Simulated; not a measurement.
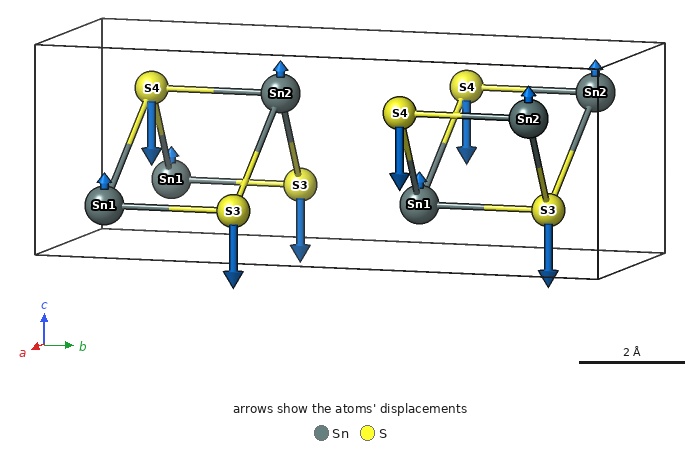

Normal modes of solid SnS, space group Cmcm (No. 63), at the zone centre. The optical levels lie at 64i, 17, 27, 48, 99, 170, 173, 209, 237 cm⁻¹. One mode is drawn. The blue arrows give the relative displacements of the atoms. Style: ball-and-stick. Shown: the conventional cell (2 times the calculation's cell), slightly off an axis. Lengths and directions refer to the drawn axes.

Computed with DFT PBEsol, scalar-relativistic, plane waves, PAW. Settings: plane-wave cutoff 420 eV; k-point mesh 10 × 10 × 10; occupations gaussian; smearing width 0.01 eV; no spin polarisation.

Frequencies are those without the non-analytic (LO–TO) term.

To which level does it belong?

The level at 64i cm⁻¹. This is the B₁u mode, the lowest optical level, infrared-active by symmetry. The S sublattice moves against the Sn sublattice, along c; the kinetic energy is shared as S 79 %, Sn 21 %. The frequency is imaginary, so the structure is unstable against this distortion. Freezing in the drawn pattern lowers the space group from Cmcm to Cmc2₁ (No. 36).

Time and hardware: the PBEsol phonon run behind this took 6.4 min of wall time on one thread of AMD EPYC 7R43 (Zen 3), with a peak memory of 1.7 GiB. The command was `dft run input.yaml --threads 1 --pin off --max-ram 3072MiB --backend cpu --events-out ev --progress --plain --runs-dir out`. The host was shared with other jobs. The program was a development build.
